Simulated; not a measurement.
**Run report: Zr3N4, single-point calculation**

The run: single-point calculation of Zr3N4 (I-43d, 14 atoms in the cell). Method and program: DFT, PBE, plane waves, PAW, Ueff = 1 eV on Zr d.

The structure derives from an entry of the Crystallography Open Database. The run did not end well. Figures and captions count atoms from 1; the log counts them from 0 in places.

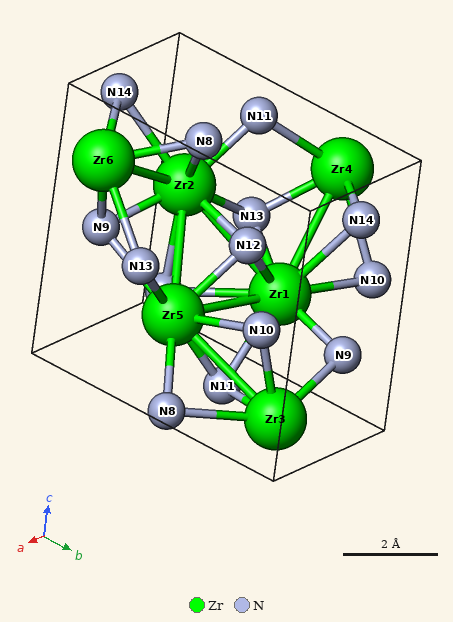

The structure (ball-and-stick view of the cell of the calculation, seen slightly off an axis; atoms are numbered from 1 in the order of the input).

The input:
```yaml
crystal:
  lattice:
    - [-3.37, 3.37, 3.37]
    - [3.37, -3.37, 3.37]
    - [3.37, 3.37, -3.37]
  atoms:
    - { symbol: Zr, position: [0.25, 0.625, 0.375], spin: -0.5 }
    - { symbol: Zr, position: [0.375, 0.25, 0.625], spin: -4.0 }
    - { symbol: Zr, position: [0.75, 0.875, 0.125], spin: -0.5 }
    - { symbol: Zr, position: [0.125, 0.75, 0.875], spin: 2.0 }
    - { symbol: Zr, position: [0.625, 0.375, 0.25], spin: -0.5 }
    - { symbol: Zr, position: [0.875, 0.125, 0.75], spin: -1.0 }
    - { symbol: "N", position: [0.126, 0.126, 0.126], spin: 2.0 }
    - { symbol: "N", position: [0.874, 0.5, 0.0], spin: -0.5 }
    - { symbol: "N", position: [0.5, 0.0, 0.374], spin: -4.0 }
    - { symbol: "N", position: [0.0, 0.874, 0.5], spin: -4.0 }
    - { symbol: "N", position: [0.374, 0.5, 0.0], spin: 1.0 }
    - { symbol: "N", position: [0.626, 0.626, 0.626], spin: 0.5 }
    - { symbol: "N", position: [0.0, 0.374, 0.5], spin: -2.0 }
    - { symbol: "N", position: [0.5, 0.0, 0.874], spin: 2.0 }
kpoints:
  mp_grid: { grid: [6, 6, 6] }
scf:
  occupations: { method: fermi_dirac, width: 0.02 }
  n_extra_bands: 16
hamiltonian:
  xc: pbe
  pseudopotentials: { kind: paw }
  hubbard: { sites: [{ species: Zr, l: d, u_eff: 1.0 }], double_counting: fll }
output:
  forces: true
  stress: true
  populations: true
  efg:
    quadrupole_moments_barn: { Zr: -0.176, "N": 0.02044 }
    contact_densities: true
magnetization:
  spin_polarized: true
```

Command:
```bash
dft run input.yaml --threads 1 --pin off --max-ram 2560MiB --backend cpu --events-out ev --progress --plain --runs-dir out
```

Log:
```
Warning: the band count 72 (scf.n_extra_bands) hosts the net moment |M| = 9.5000 μB (N_el = 112) but caps the reachable moment at 2·n_bands − N_el = 32.0000 μB, below the 83 bands that the automatic rule leaves for it — a moment growing past the seed, or the majority channel's smearing tail, pins there with fewer empty majority states than that count leaves; raise or omit scf.n_extra_bands unless the cap is intended
Warning: where an SCF of this run starts from atoms to list the orders of its open shells, Zr (site 1, from 0) starts with -2.00 μB on its 4d shell, in the place of the -4.00 μB that the deck gives it: its open shells can hold no more by Hund's first rule. To start from spheres of the given moment, type scf.initial_density.shell_occupations: []
Warning: where an SCF of this run starts from atoms to list the orders of its open shells, N (sites 8, 9, from 0) starts with -3.00 μB on its 2p shell, in the place of the -4.00 μB that the deck gives it: its open shells can hold no more by Hund's first rule. To start from spheres of the given moment, type scf.initial_density.shell_occupations: []
Zr: projections on atomic orbitals take those of the free atom [Ar 3d10] 4s2 4p6 4d2 5s2, of charge +0.00 (hamiltonian.pseudopotentials.projection_atoms); the dataset's partial waves leave at most 4.4e-6 of an orbital's norm unspanned inside its sphere
N: projections on atomic orbitals take those of the free atom [He] 2s2 2p3, of charge +0.00 (hamiltonian.pseudopotentials.projection_atoms); the dataset's partial waves leave at most 9.3e-9 of an orbital's norm unspanned inside its sphere
scf.n_extra_bands = 16 over 56 filled bands (N_el = 112.0): the run solves 72 bands
Zr: output.efg is read without spin–orbit coupling, which moves field gradients at and beside such atoms by some per cent and up to a factor of two; PAW files take it under magnetization.noncollinear and magnetization.spin_orbit
Engine: dft, x86_64-unknown-linux-gnu
Pseudopotentials: kind: paw
Pseudopotential: Zr, paw, valence charge 12, recommended cutoff 420 eV (normal), Zr.paw
Pseudopotential: N, paw, valence charge 5, recommended cutoff 420 eV (normal), N.paw
Functional definition: PBE
  parameter kappa = 0.804
  parameter beta = 0.06672455060314922
  exchange = pbe_x(kappa = kappa, mu = beta*pi^2/3)
  correlation = pbe_c(beta = beta)
Crystal: 14 atoms, lattice volume = 153.091 Å³
Basis set: ecut = 420 eV, 3043 PW (Γ), exchange–correlation on 80×80×80 points (8 copies of the dense FFT grid, shifted against one another)
Bands: 72, of which v1, the nominal top of the filled ones, is band 56 counted from 1 (55 counted from 0)
Symmetry: 1 space group operations
Space group: P1 (ITA 1), of the structure as read, at distance tolerance 5.3e-5 Å
Magnetic group: BNS 1.1 (UNI 1), of the structure as read, at distance tolerance 5.3e-5 Å
k-points: 112 of 216 (time reversal used)
Non-local potential: Zr, projectors of the file, l = 0: 3, l = 1: 2, l = 2: 2, l = 3: 2
Non-local potential: N, projectors of the file, l = 0: 2, l = 1: 2, l = 2: 1
PAW form: soft (Blöchl's): semilocal exchange-correlation on the pseudo side does not see the compensation charge
PAW one-centre angular grid: Zr, 590 points (default); XC on 64 Gauss nodes
PAW one-centre angular grid: N, 110 points (default); XC on 64 Gauss nodes
Initial density: superposition of atomic densities (chi_scale 0.1, normalization cell, long waves kept (reshape's long-wave potential 0.00 eV rms))
Starting moments: Σ|m| = 24.5 μB on 14 of 14 sites
Initial wavefunctions: pseudopotential atomic-orbital guess
Functional: x = pbe(κ = 0.804, μ = 0.2195149727645171), c = pbe(β = 0.06672455060314922)
SCF iter   1: F=—  HF=-28175.536103 eV  |F-HF|=—  |Δ(HF+E_count)|=         —  Δρ=1.32e-1 (↑1.32e-1 ↓1.30e-1)  dr2=9.52e0  dr2_m=2.23e1  M=-0.004 μB ∫|m|=4.378 μB  β_m=0.30  ethr=3.10e-3  ⟨swp⟩=5.0  Hψ=58119  notcnv=0  defer=1
preconditioner: auto → Kerker (q_TF=auto, 2.590 Å⁻¹)  [metal: Δε(μ)=0.033 eV  Ē_g=17.270 eV  σ=0.020 eV  W_gap=0.36  n_scr=42 (ndim 8)  ℏωp=30.0 eV  f_vac=0.000  D(μ)=0.15/eV (n_scr^D=0)]
spin=Collinear: Kerker preconditioning applied to the charge; magnetization (m = ρ↑ − ρ↓) channel mixes plain (no charge-response kernel on spin).
SCF iter   2: F=—  HF=-28181.652912 eV  |F-HF|=—  |Δ(HF+E_count)|=    6.12e0  Δρ=9.89e-2 (↑9.89e-2 ↓9.46e-2)  dr2=3.25e0  dr2_m=1.24e1  M=-0.000 μB ∫|m|=3.471 μB  β_m=0.30  ethr=3.10e-3  ⟨swp⟩=2.0  Hψ=27032  notcnv=0  defer=2107
preconditioner: auto → Resta (q_TF=auto, 2.590 Å⁻¹)  ε∞=4.1  [insulator: Δε(μ)=0.302 eV  Ē_g=17.171 eV  σ=0.020 eV  W_gap=1.00  n_scr=42 (ndim 8)  ℏωp=30.0 eV  f_vac=0.000  D(μ)=0.00/eV (n_scr^D=0)  ε∞_Penn≈4.1]
spin=Collinear: Resta preconditioning applied to the charge; magnetization (m = ρ↑ − ρ↓) channel mixes plain (no charge-response kernel on spin).
SCF iter   3: F=—  HF=-28185.162836 eV  |F-HF|=—  |Δ(HF+E_count)|=    3.51e0  Δρ=7.20e-2 (↑7.13e-2 ↓7.20e-2)  dr2=3.70e-1  dr2_m=7.01e0  M=-0.000 μB ∫|m|=2.831 μB  β_m=0.30  ethr=2.90e-3  ⟨swp⟩=2.0  Hψ=22777  notcnv=0  defer=2107
SCF iter   4: F=—  HF=-28187.254992 eV  |F-HF|=—  |Δ(HF+E_count)|=    2.09e0  Δρ=5.48e-2 (↑5.48e-2 ↓5.36e-2)  dr2=1.52e-1  dr2_m=4.07e0  M=-0.000 μB ∫|m|=2.222 μB  β_m=0.30  ethr=3.30e-4  ⟨swp⟩=2.2  Hψ=25061  notcnv=0  defer=2071
SCF iter   5: F=—  HF=-28188.446245 eV  |F-HF|=—  |Δ(HF+E_count)|=    1.19e0  Δρ=4.11e-2 (↑4.06e-2 ↓4.11e-2)  dr2=5.52e-3  dr2_m=2.34e0  M=-0.000 μB ∫|m|=1.770 μB  β_m=0.30  ethr=1.36e-4  ⟨swp⟩=2.8  Hψ=23236  notcnv=0  defer=2070
SCF iter   6: F=—  HF=-28189.102865 eV  |F-HF|=—  |Δ(HF+E_count)|=   6.57e-1  Δρ=3.15e-2 (↑3.15e-2 ↓3.11e-2)  dr2=3.63e-3  dr2_m=1.38e0  M=-0.000 μB ∫|m|=1.410 μB  β_m=0.30  ethr=4.92e-6  ⟨swp⟩=3.3  Hψ=31826  notcnv=0  defer=2070
SCF iter   7: F=—  HF=-28189.482924 eV  |F-HF|=—  |Δ(HF+E_count)|=   3.80e-1  Δρ=2.43e-2 (↑2.43e-2 ↓2.39e-2)  dr2=1.39e-3  dr2_m=8.15e-1  M=-0.000 μB ∫|m|=1.126 μB  β_m=0.30  ethr=3.24e-6  ⟨swp⟩=3.3  Hψ=32147  notcnv=0  defer=2065
Mixer restart at iter 7: flushing history
spin-set hold released at iteration 7 (site moments contracting): the magnetisation degrees of freedom join the quasi-Newton model from the next iteration; the mixer history was flushed
SCF iter   8: F=—  HF=-28189.704643 eV  |F-HF|=—  |Δ(HF+E_count)|=   2.22e-1  Δρ=1.88e-2 (↑1.88e-2 ↓1.85e-2)  dr2=7.07e-4  dr2_m=4.87e-1  M=-0.000 μB ∫|m|=0.901 μB  β_m=0.64  ethr=1.24e-6  ⟨swp⟩=3.1  Hψ=32279  notcnv=0  defer=2052
SCF iter   9: F=—  HF=-28190.034885 eV  |F-HF|=—  |Δ(HF+E_count)|=   3.30e-1  Δρ=1.67e-3 (↑1.47e-3 ↓1.67e-3)  dr2=2.14e-4  dr2_m=3.43e-3  M=0.000 μB ∫|m|=0.107 μB  β_m=0.82  ethr=6.31e-7  ⟨swp⟩=4.1  Hψ=43534  notcnv=0  defer=2051
```

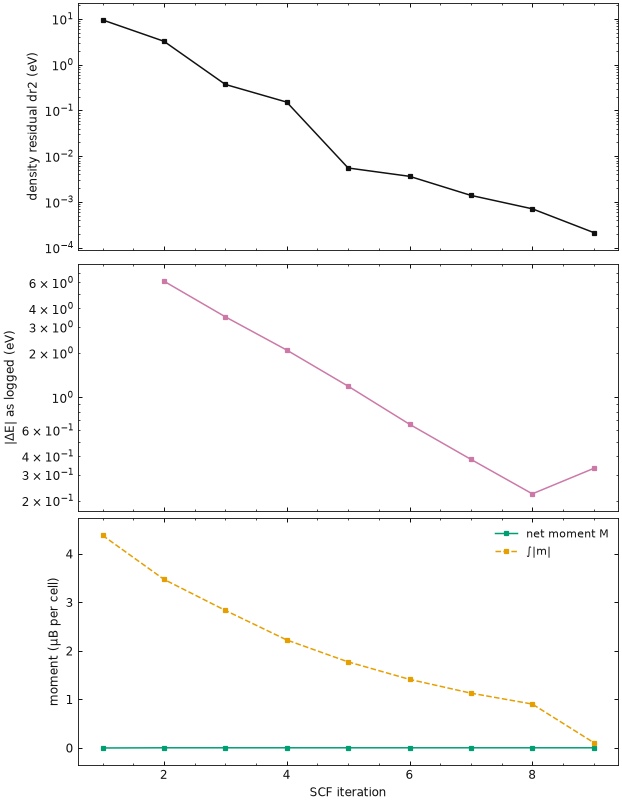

Convergence of the self-consistent field: density residual dr2, size of the energy change and magnetic moment against the SCF iteration. The run ended after 9 iterations. The net moment stays at 0.0 μB per cell.

```
Error: SIGTERM received: cancelled by the caller after 9 completed SCF iterations
```

What the run reported:

| quantity | value |
| --- | --- |
| outcome | stopped at the time limit |
| space group (tolerance 0.01 Å) | I-43d (220) |
| hardware | 1 thread of Intel Xeon (Granite Rapids), 128 GiB of memory available, shared host |
| wall time | 2 min |
| peak memory | 1.9 GiB |

What went wrong:

Settings chosen away from the usual ones: hamiltonian.hubbard = {"sites": [{"species": "Zr", "l": "d", "u_eff": 1.0}], "double_counting": "fll"}, magnetization = {"spin_polarized": true}, scf.n_extra_bands = 16. The run was cut off by its time limit, so the output is incomplete. Notes on the run: the field gradients leave out spin–orbit coupling.
